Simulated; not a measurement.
Cell and atoms:

```
Co O
1.0
     5.54591    0.00000    0.00000
     0.00000    5.54591    0.00000
     0.00000    0.00000    3.19480
Co O
4 4
Direct
  0.18450 0.18450 0.50000
  0.81550 0.81550 0.50000
  0.68450 0.31550 0.00000
  0.31550 0.68450 0.00000
  0.82482 0.17518 0.50000
  0.17518 0.82482 0.50000
  0.67518 0.67518 0.00000
  0.32482 0.32482 0.00000
```

Question: Work out the structure from the coordinates.

Answer: Its composition is CoO. Space group P4_2/mnm (No. 136), lattice primitive tetragonal. It has 8 atoms to the cell (4 Co, 4 O). The neighbours of Co are four O in a distorted tetrahedral arrangement at 1.94 to 2.00 Å. O is linked to four Co in a distorted tetrahedral arrangement at 1.94 to 2.00 Å. The bonds build a three-dimensional framework.

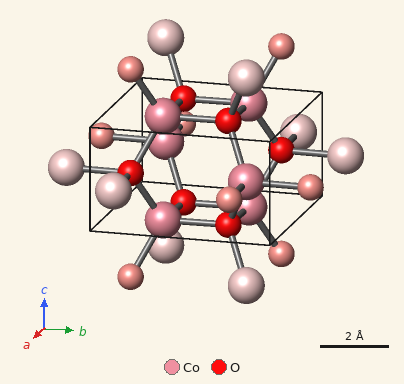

View slightly off an axis, drawn as a ball-and-stick model. The conventional unit cell is outlined; an atom on or near a face, edge or corner is repeated at each equivalent position. Outside the box, the atoms bonded to those within are drawn, in fainter colours.

The starting point was a structure listed in the Materials Project, with elements exchanged, so it need not be a known form of the compound. Earlier steps of the study may have refined or changed the cell and positions. It was run through an electronic-structure code as a DFT input.

Cost: a run of the calculation behind this (8 atoms in its input, 2 SCF iterations) needed 34 s (wall time) on 2 threads of AMD EPYC 9R45 (Zen 5), with a peak memory of 1.1 GiB. Launch command: `dft run input.yaml --threads 2 --pin off --max-ram 5120MiB --backend cpu --events-out ev --progress --plain --runs-dir out`. The host was shared, so the time is rough. The program was a development build.
